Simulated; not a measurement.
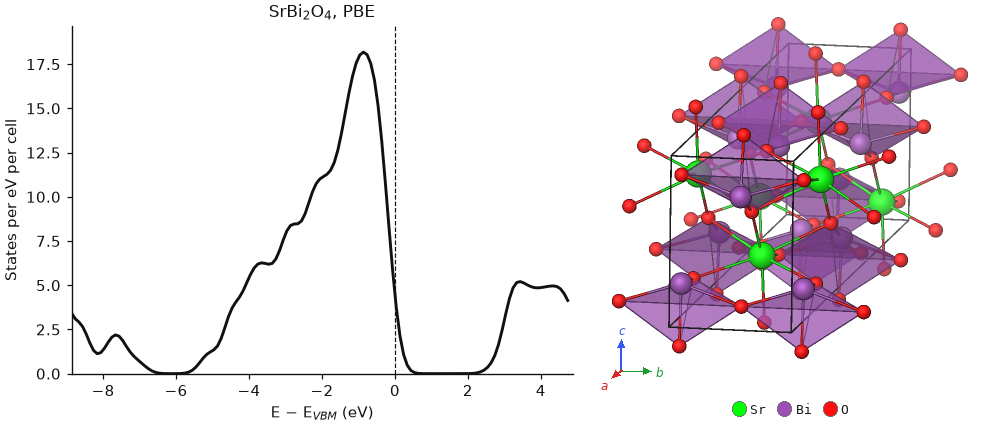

Density of states, beside the structure. Energies are counted from the top of the valence band. The DOS curve is built from the levels of the k mesh with Gaussians 0.55 eV wide, which also blur the band edges; ripples of that width can come from the mesh.

Structure: SrBi₂O₄, space group C2/m, 14 atoms in the primitive cell, relaxed with r2SCAN+rVV10; a = 9.85 Å, b = 9.85 Å, c = 5.99 Å, α = 93.45°, β = 93.45°, γ = 25.37°.

Level of theory: PBE, built-in PAW set, no spin polarisation, no spin-orbit coupling, 6×6×4 k mesh, 420 eV cutoff.

Metal or insulator, going by the density of states?

There is a gap; over the k points computed it is 2.67 eV (indirect; the smallest direct gap on the k mesh is 2.77 eV).

Where is the tallest peak of the filled states in the window?

Within the window shown, the tallest peak of the filled states lies 0.9 eV under the valence-band top, at about 18 states per eV and cell.

Spin-orbit coupling is left out, which matters for Bi. The cell is at 5 GPa in this functional. The cell comes from a database of computed structures, and whether it is the stable form of this composition wasn't checked.

Cost: the PBE band structure behind this (14 atoms in its input) took 55 s (wall time) on one NVIDIA H100 GPU, with 2 threads of AMD EPYC 7R13 (Zen 3). The host was shared with other jobs. The program was a development build.
